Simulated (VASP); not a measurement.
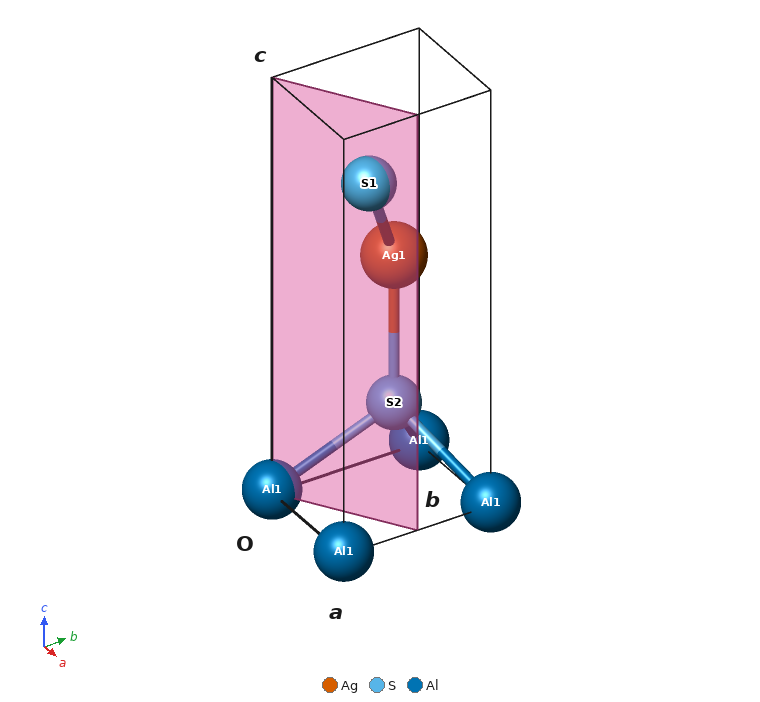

For AlAgS₂, a cell listed in the Materials Project, as set up for an electronic-structure calculation: the shaded plane is a symmetry element of the crystal. Geometry calculated from the standardised cell; symmetry tolerance 0.002 Å.

a = 3.540 Å, b = 3.540 Å, c = 6.898 Å, α = 90.00°, β = 90.00°, γ = 120.00°.

```tsv
atom	x	y	z
Ag1	0.3333	0.6667	0.5432
S1	0.6667	0.3333	0.8048
S2	0.3333	0.6667	0.1887
Al1	0.0000	0.0000	0.0083
```

**Is it a mirror or a glide plane, and what is the operation?**

It is a mirror plane, parallel to (1 −2 0), through (0.600, 0.300, 1/2): x, y, z → x, x−y, z.

**Onto which atom does it carry each atom (up to whole multiples of a, b and c)?**

Ag1 → Ag1, S1 → S1, S2 → S2, Al1 → Al1.

Time and hardware: the PBE single point behind this (4 atoms in its input) took 2.3 min (wall time) on one MPI rank of AMD EPYC 7R43 (Zen 3). Launch command: `mpirun -np 1 vasp_std > vasp.out`. The host was shared with other jobs.
